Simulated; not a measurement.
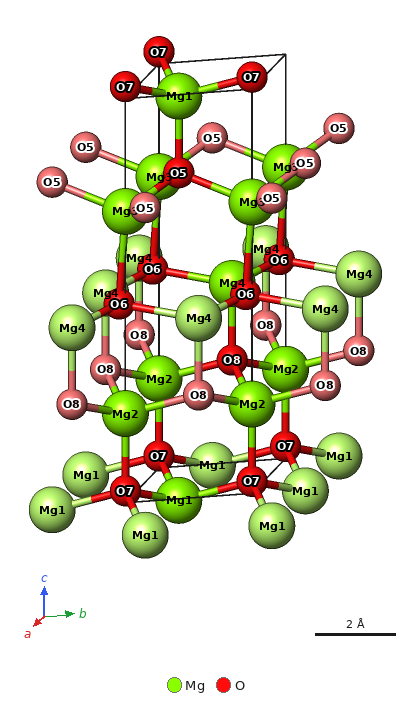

The structure as given in the input (ball-and-stick view of the cell of the calculation, set on other vectors, seen slightly off an axis; neighbours outside the cell are drawn fainter; atoms are numbered from 1 in the order of the input). An atom can appear more than once, as a periodic image. Near neighbours in the periodic cell (some may lie outside the picture): Mg has 4 O at 1.72 to 2.46 Å; O has 4 Mg at 1.72 to 2.46 Å.

## Single-point calculation of MgO

System: MgO (8 atoms in the cell).
Method: DFT PBE, scalar-relativistic, plane waves, PAW, PAW set soft_1, no spin polarisation.

The structure derives from a Materials Project entry. Figures and captions count atoms from 1; the log counts them from 0 in places.

Log
```
Engine: dft, aarch64-unknown-linux-gnu
Pseudopotentials: kind: paw
Pseudopotential: Mg, paw, valence charge 10, recommended cutoff 420 eV (normal), [file]
Pseudopotential: O, paw, valence charge 6, recommended cutoff 420 eV (normal), [file]
Functional definition: PBE
  parameter kappa = 0.804
  parameter beta = 0.06672455060314922
  exchange = pbe_x(kappa = kappa, mu = beta*pi^2/3)
  correlation = pbe_c(beta = beta)
Crystal: 8 atoms, lattice volume = 97.988 Å³
Basis set: ecut = 420 eV, 1943 PW (Γ), exchange–correlation on 48×48×144 points (8 copies of the dense FFT grid, shifted against one another)
Bands: 40, of which v1, the nominal top of the filled ones, is band 32 counted from 1 (31 counted from 0)
Symmetry: 1 space group operations
Space group: P1 (ITA 1), of the structure as read, at distance tolerance 4.6e-5 Å
k-points: 82 of 162 (time reversal used)
Non-local potential: Mg, projectors of the file, l = 0: 3, l = 1: 2, l = 2: 1
Non-local potential: O, projectors of the file, l = 0: 2, l = 1: 2, l = 2: 1
PAW form: soft (Blöchl's): semilocal exchange-correlation on the pseudo side does not see the compensation charge
PAW one-centre angular grid: Mg, 110 points (default); XC on 64 Gauss nodes
PAW one-centre angular grid: O, 110 points (default); XC on 64 Gauss nodes
Initial density: superposition of atomic densities (chi_scale 0.1, normalization cell, long waves kept (reshape's long-wave potential 0.64 eV rms))
Initial wavefunctions: pseudopotential atomic-orbital guess
Functional: x = pbe(κ = 0.804, μ = 0.2195149727645171), c = pbe(β = 0.06672455060314922)
SCF iter   1: F=—  HF=-9975.257430 eV  |F-HF|=—  |Δ(HF+E_count)|=         —  Δρ=7.00e-2  dr2=4.07e0  ethr=3.10e-3  ⟨swp⟩=6.3  Hψ=14567  notcnv=0  defer=18
preconditioner: auto → Resta (q_TF=auto, 2.541 Å⁻¹)  ε∞=3.3  [insulator: Δε(μ)=2.402 eV  Ē_g=13.867 eV  σ=0.050 eV  W_gap=1.00  n_scr=38 (ndim 8)  ℏωp=21.2 eV  f_vac=0.000  D(μ)=0.00/eV (n_scr^D=0)  ε∞_Penn≈3.3]
SCF iter   2: F=—  HF=-9974.612138 eV  |F-HF|=—  |Δ(HF+E_count)|=   6.45e-1  Δρ=3.66e-2  dr2=1.33e0  ethr=3.10e-3  ⟨swp⟩=2.0  Hψ=6195  notcnv=0  defer=282
SCF iter   3: F=—  HF=-9974.540342 eV  |F-HF|=—  |Δ(HF+E_count)|=   7.18e-2  Δρ=6.29e-3  dr2=5.46e-2  ethr=2.07e-3  ⟨swp⟩=3.2  Hψ=5687  notcnv=0  defer=282
SCF iter   4: F=—  HF=-9974.551775 eV  |F-HF|=—  |Δ(HF+E_count)|=   1.14e-2  Δρ=1.49e-3  dr2=1.86e-3  ethr=8.54e-5  ⟨swp⟩=2.7  Hψ=6086  notcnv=0  defer=285
SCF iter   5: F=—  HF=-9974.554414 eV  |F-HF|=—  |Δ(HF+E_count)|=   2.64e-3  Δρ=3.29e-4  dr2=9.26e-5  ethr=2.91e-6  ⟨swp⟩=2.0  Hψ=4510  notcnv=0  defer=285
SCF iter   6: F=—  HF=-9974.554422 eV  |F-HF|=—  |Δ(HF+E_count)|=   8.09e-6  Δρ=9.39e-5  dr2=1.12e-5  ethr=1.45e-7  ⟨swp⟩=2.0  Hψ=5049  notcnv=0  defer=285
SCF iter   7: F=—  HF=-9974.554428 eV  |F-HF|=—  |Δ(HF+E_count)|=   6.56e-6  Δρ=3.02e-5  dr2=1.20e-6  ethr=1.75e-8  ⟨swp⟩=2.0  Hψ=4106  notcnv=0  defer=285
SCF iter   8: F=—  HF=-9974.554428 eV  |F-HF|=—  |Δ(HF+E_count)|=   6.12e-9  Δρ=1.12e-5  dr2=1.21e-7  ethr=1.87e-9  ⟨swp⟩=2.0  Hψ=5291  notcnv=0  defer=285
SCF iter   9: F=-9974.554428 eV  HF=-9974.554428 eV  |F-HF|=1.25e-9  |Δ(HF+E_count)|=   8.44e-9  Δρ=3.02e-6  dr2=9.13e-9  ethr=1.56e-10  ⟨swp⟩=14.5  Hψ=23839  notcnv=0
SCF 1 converged in 9 iterations: F = -9974.554428 eV  dr2 = 9.13e-9
  greatest PAW one-centre occupation: 1.000 electrons in one spin orbital (limit 2), on the Mg atom at site 3 (counted from 0), in its partial waves of l = 1
```

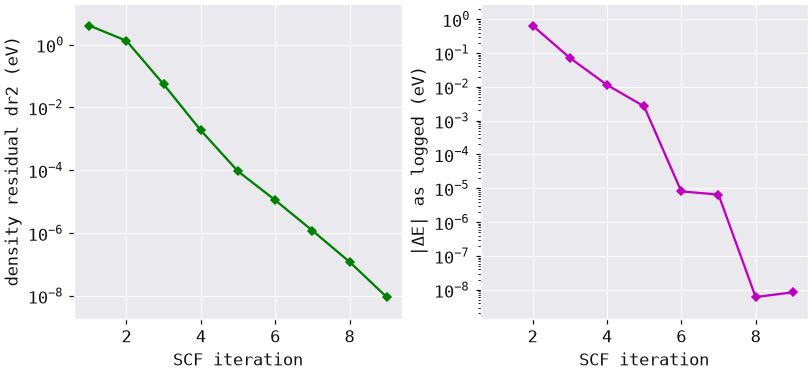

Convergence of the self-consistent field: density residual dr2 and size of the energy change against the SCF iteration. The residual falls at every step.

```
SCF converged after 9 iterations
Free energy (F): -9974.554428 eV
Harris-Foulkes:  -9974.554428 eV  (|F-HF|=1.25e-9)
Internal energy: -9974.554428 eV  (E = F + TS)
E sigma→0 (E₀):  -9974.554428 eV
Fermi energy:    6.378606 eV
--- Per-component energies (eV) ---
  E_band       = -1362.568027
  E_kinetic    = 966.123107
  E_local      = -7969.024925  (includes V_loc(G=0)·N_el)
  E_nonlocal   = 988.599469
  E_hartree    = 2751.677170
  E_xc         = -399.018089
  E_vxc        = -510.749847  (∫ρ·V_xc dr)
  E_paw        = -1852.130427  (= ΣΔE_a)
  E_vpaw       = -340.871811  (= ΣTr[D̂ρ^β])
  E_aug_tail   = 0.002629  (compensation charges beyond the density's cutoff)
  E_ewald      = -4460.783362
  E_smearing   = -0.000000  (= −TS)
  E_closure    = 0.000000  (closes the sum)
  Σ components = -9974.554428   (vs F -9974.554428, Δ=0.00e0)
--- Forces (eV/Å), atoms counted from 1 ---
  atom   1  Mg    -0.00081799    -0.00040623     0.83536901
  atom   2  Mg    -0.03244071     0.00006969     0.88665176
  atom   3  Mg    -0.15279539     0.00140085    -0.31565148
  atom   4  Mg    -3.58868284     1.40693564    -2.39750491
  atom   5  O     -0.02271478    -0.00734414    -0.80835598
  atom   6  O      3.91599851    -1.42473392     3.66657151
  atom   7  O      0.00070978     0.00006998    -0.85075279
  atom   8  O     -0.11925023     0.02401322    -1.01631827
  max |Σ_I F_I| component: 8.87e-6 eV/Å
--- Stress (GPa, compression-positive) ---
        6.773413      -5.551001       0.961997
       -5.551030       5.327947      -0.566406
        0.961985      -0.566402      -1.398046
  P = ⅓ Tr σ = 3.5678 GPa (35.678 kbar)
--- Band table (eV; the first three rows and the last of 82) ---
  k-point 0: bands = ["-68.8312", "-67.5092", "-66.4960", "-66.3157", "-35.6195", "-35.5652", "-35.5632", "-34.2936", "-34.2490", "-34.2489", "-33.2878", "-33.2540", "-33.2257", "-33.0967", "-33.0570", "-33.0559", "-12.2760", "-11.2012", "-11.0679", "-9.7927", "0.9737", "2.6191", "2.8323", "3.0835", "3.0899", "3.9120", "4.2183", "4.2736", "4.2737", "4.9057", "5.4478", "5.4877", "7.2689", "9.8812", "10.6339", "13.3184", "13.9646", "16.8285", "17.9392", "18.1075"]
  k-point 1: bands = ["-68.8312", "-67.5092", "-66.4960", "-66.3157", "-35.6195", "-35.5652", "-35.5632", "-34.2936", "-34.2490", "-34.2489", "-33.2878", "-33.2540", "-33.2258", "-33.0967", "-33.0570", "-33.0559", "-12.2753", "-11.2153", "-11.0532", "-9.7941", "1.0164", "2.2030", "3.0834", "3.0897", "3.4861", "3.9085", "4.2102", "4.2736", "4.2741", "4.4801", "5.4473", "5.4868", "7.7259", "9.1047", "11.5871", "12.3374", "14.9340", "15.8780", "18.1011", "18.2370"]
  k-point 2: bands = ["-68.8310", "-67.5090", "-66.4957", "-66.3155", "-35.6191", "-35.5683", "-35.5639", "-34.2932", "-34.2521", "-34.2497", "-33.2874", "-33.2550", "-33.2302", "-33.0963", "-33.0597", "-33.0571", "-12.2269", "-11.1442", "-11.0228", "-9.7558", "1.0803", "2.3787", "2.8319", "3.0391", "3.0557", "3.6991", "3.9752", "4.1061", "4.2312", "4.9755", "5.1839", "5.4356", "7.7309", "10.0913", "10.9894", "13.6360", "13.9451", "16.6813", "16.9374", "17.8157"]
  k-point 81: bands = ["-68.8297", "-67.5077", "-66.4943", "-66.3143", "-35.6171", "-35.5866", "-35.5713", "-34.2905", "-34.2723", "-34.2560", "-33.2870", "-33.2798", "-33.2349", "-33.0939", "-33.0794", "-33.0638", "-11.8755", "-10.7707", "-10.7007", "-9.4922", "1.0120", "1.7250", "2.1802", "2.5220", "2.6017", "3.1277", "3.4562", "3.5427", "3.7931", "4.2925", "5.0332", "5.1404", "9.6724", "11.4489", "12.3848", "12.8417", "14.2216", "14.6765", "15.5873", "15.7872"]
```

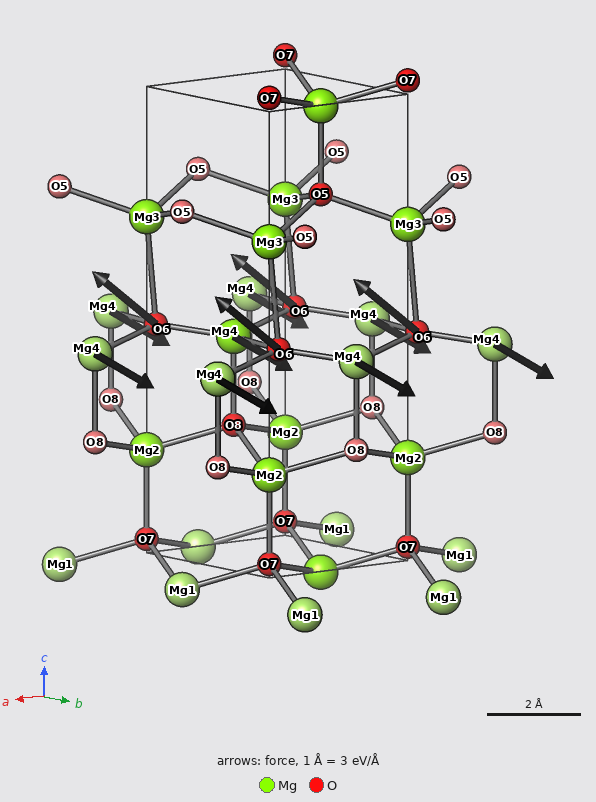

Forces on the atoms as black arrows (ball-and-stick view of the cell of the calculation, seen at an oblique angle; neighbours outside the cell are drawn fainter; atoms are numbered from 1 in the order of the input); the smallest are left out. The largest act on O6 (5.55 eV/Å); Mg4 (4.54 eV/Å). The geometry is not a stationary point of this energy.

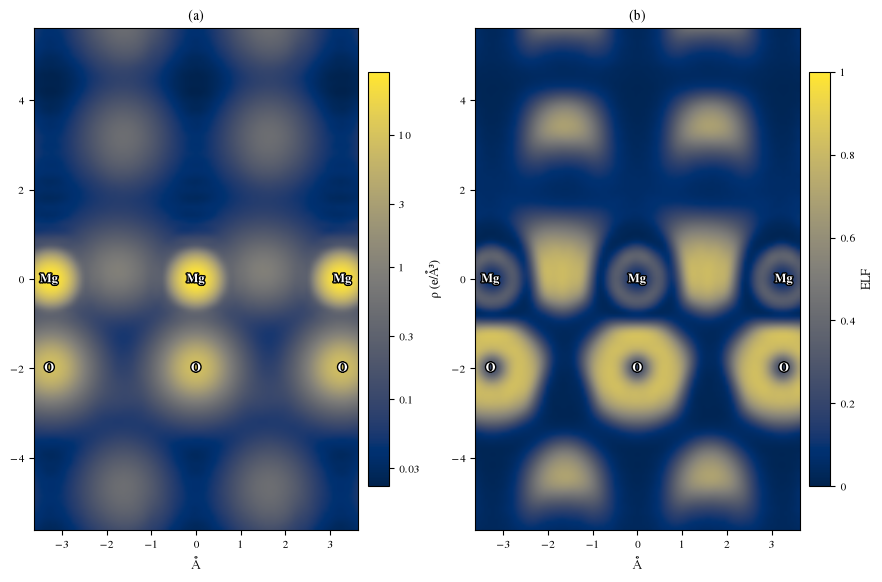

(a) valence electron density; (b) electron localisation function on the (010) plane of the conventional cell. Mg–O (1.99 Å): ρ is about 0.44 e/Å³ halfway; the ELF is about 0.40 at the midpoint. Away from the nuclei the density in this plane falls to 0.02 e/Å³ at its lowest. The plotted fields are those of the smooth pseudo-waves, so they aren't physical inside the PAW spheres.

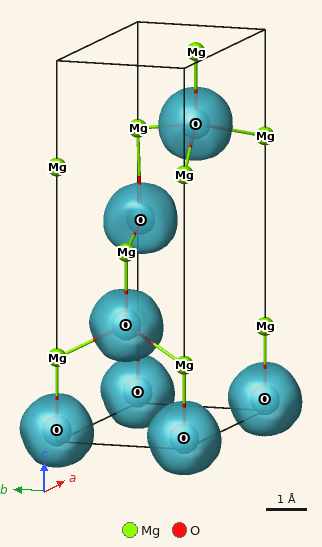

Isosurface of the electron localisation function at 0.7 (cyan), seen at an oblique angle. Only the valence region is drawn (cores and ρ < 0.01 e/Å³ removed). Sticks mark near contacts. The outline is the cell set on symmetry axes. Along the contacts the grid gives the following. Mg–O (1.72 Å): the ELF is about 0.40 at the midpoint. Mg–O (1.92 Å): the ELF is about 0.35 at the midpoint.

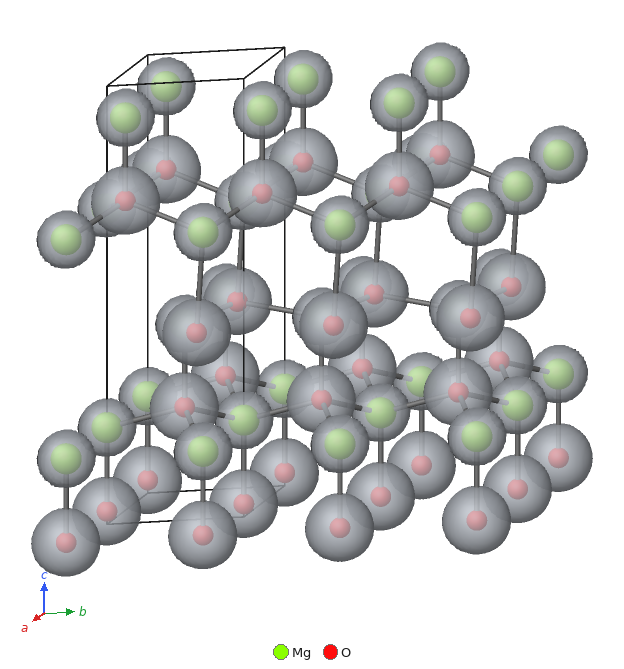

Isosurface of the valence charge density (pseudo) at 0.8 e/Å³ (grey), seen slightly off an axis. Sticks mark near contacts. The outline is the cell set on symmetry axes. At this value the density breaks into separate islands; it holds about 80 % of the electrons treated as valence (semicore included). It is pinched off along the Mg–O (1.72 Å), Mg–O (1.92 Å) and Mg–O (1.99 Å) contacts. On the grid the lowest density along these lines, outside the cores, is 0.65 e/Å³ (Mg–O, 1.72 Å), 0.42 e/Å³ (Mg–O, 1.92 Å) and 0.35 e/Å³ (Mg–O, 1.99 Å).

The run was set up as follows.

Input
```yaml
crystal:
  lattice:
    - [3.2803754002, 0.0, 0.0]
    - [-1.6401877001, 2.8408884305, 0.0]
    - [0.0, 0.0, 10.5147056238]
  atoms:
    - { symbol: Mg, position: [0.3333333333, 0.6666666667, 0.9694791811] }
    - { symbol: Mg, position: [0.0, 0.0, 0.2208070585] }
    - { symbol: Mg, position: [0.0, 0.0, 0.7208070585] }
    - { symbol: Mg, position: [0.6666666667, 0.3333333333, 0.4694791811] }
    - { symbol: O, position: [0.3333333333, 0.6666666667, 0.7800540723] }
    - { symbol: O, position: [-0.067065495, 0.0, 0.4878117132] }
    - { symbol: O, position: [0.0, 0.0, 0.0296578681] }
    - { symbol: O, position: [0.6666666667, 0.3333333333, 0.2800540723] }
basis:
  ecutwfc: 420
kpoints:
  mp_grid: { grid: [9, 9, 2] }
hamiltonian:
  xc: pbe
  pseudopotentials: { kind: paw, paw: { folder: soft_1 } }
scf:
  occupations: { method: gaussian, width: 0.05 }
output:
  forces: true
  stress: true
  eigenvalues: true
  write_density: true
  write_potential: true
  elf: true
  volumetric_format: npy
```

Command:
```bash
dft run input.yaml --threads 2 --pin off --max-ram 4096MiB --backend cpu --events-out ev --progress --plain --runs-dir out
```

Summary

| quantity | value |
| --- | --- |
| outcome | converged |
| space group (tolerance 0.01 Å) | P1 (1) |
| electrons treated | 64 |
| free energy | −9974.5544 eV |
| Fermi energy | 6.379 eV |
| gap on the k-point mesh | 1.78 eV |
| pressure | 3.57 GPa |
| largest force (length of the vector) | 5.551 eV/Å |
| hardware | 2 threads of Arm Neoverse N1, 98 GiB of memory available, shared host |
| wall time | 34 s (CPU time 65 s) |
| peak memory | 0.47 GiB |
